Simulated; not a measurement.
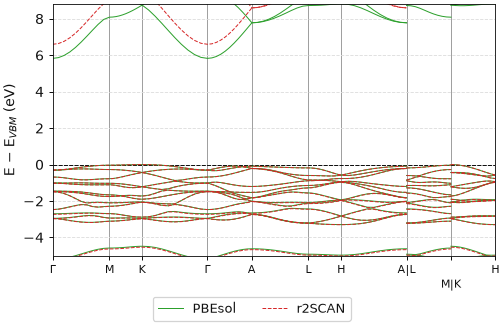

Band structures of SiO2, space group P3_221 (No. 154), 9 atoms in the cell (a = 4.917 Å, c = 5.432 Å (hexagonal axes)), by two methods on the same cell. Each is counted from its own valence-band top.

How do the methods compare?

PBEsol gives a gap of 5.83 eV along the path and r2SCAN gives a gap of 6.60 eV along the path. Over the top 3 filled bands the two differ by under 0.01 eV on average.

Settings. PBEsol: built-in PAW, no spin polarisation, no spin-orbit coupling, 6×6×5 k mesh, 420 eV cutoff, Fermi-Dirac smearing of 0.05 eV. r2SCAN: built-in PAW, no spin polarisation, no spin-orbit coupling, 6×6×5 k mesh, 500 eV cutoff, Fermi-Dirac smearing of 0.05 eV.

Bands are joined in order of energy. The PAW data sets were made with another functional. LDA, GGA and most meta-GGA functionals understate gaps.

Wall times with 9 atoms in the input: PBEsol band structure, 15 s on 4 threads of Arm Neoverse V2; r2SCAN band structure, 34 s on 4 threads of Arm Neoverse V1. This isn't a like-for-like benchmark. The hosts were shared, and the program was a development build.
